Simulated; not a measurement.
```yaml
crystal:
  lattice:
    - [3.24615, 0.00000, 0.00000]
    - [-1.62307, 2.81125, 0.00000]
    - [0.00000, 0.00000, 45.42317]
  atoms:
    - { symbol: Se, position: [0.33333, 0.66667, 0.39352] }
    - { symbol: Mo, position: [0.66667, 0.33333, 0.42995] }
    - { symbol: Se, position: [0.33333, 0.66667, 0.46647] }
    - { symbol: Se, position: [0.66667, 0.33333, 0.53353] }
    - { symbol: Mo, position: [0.33333, 0.66667, 0.57005] }
    - { symbol: Se, position: [0.66667, 0.33333, 0.60648] }
```

Computed without spin polarisation.

The calculation used DFT LDA, scalar-relativistic, plane waves, PAW.

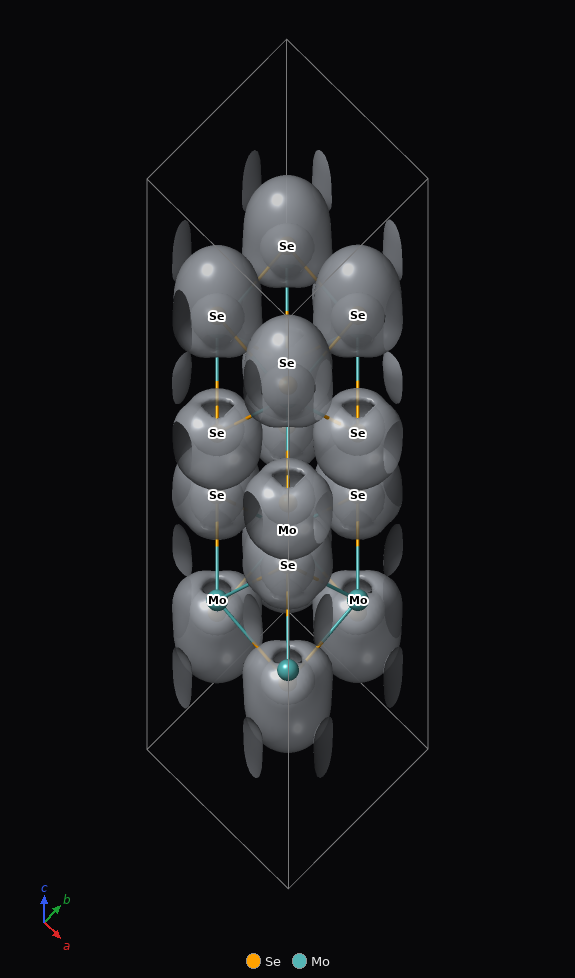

MoSe2 (slab). Isosurface of the ELF at 0.7 (grey), seen at an oblique angle. Only the valence region is drawn (cores and ρ < 0.01 e/Å³ removed). Sticks mark near contacts.

Core electrons are frozen (PAW), and the valence fields are smoothed inside the atomic spheres.

> Identify the bonds, lone pairs and shells in this picture.

The surface consists of four regions wrapped around Se (the valence shell of each), counted in one cell of 6 atoms. Counts are for one cell; the picture repeats the cell along the surface. Along the contacts the grid gives the following. Mo–Se (2.50 Å): the ELF is about 0.50 at the midpoint.

The LDA cell relaxation behind this (6 atoms in its input) took 36 s of wall time on 4 threads of Arm Neoverse V2, with a peak memory of 0.99 GiB. Command: `dft run input.yaml --threads 4 --pin off --max-ram 10240MiB --backend cpu --events-out ev --progress --plain --runs-dir out`. The host was shared, so the time is rough. The program was a development build.
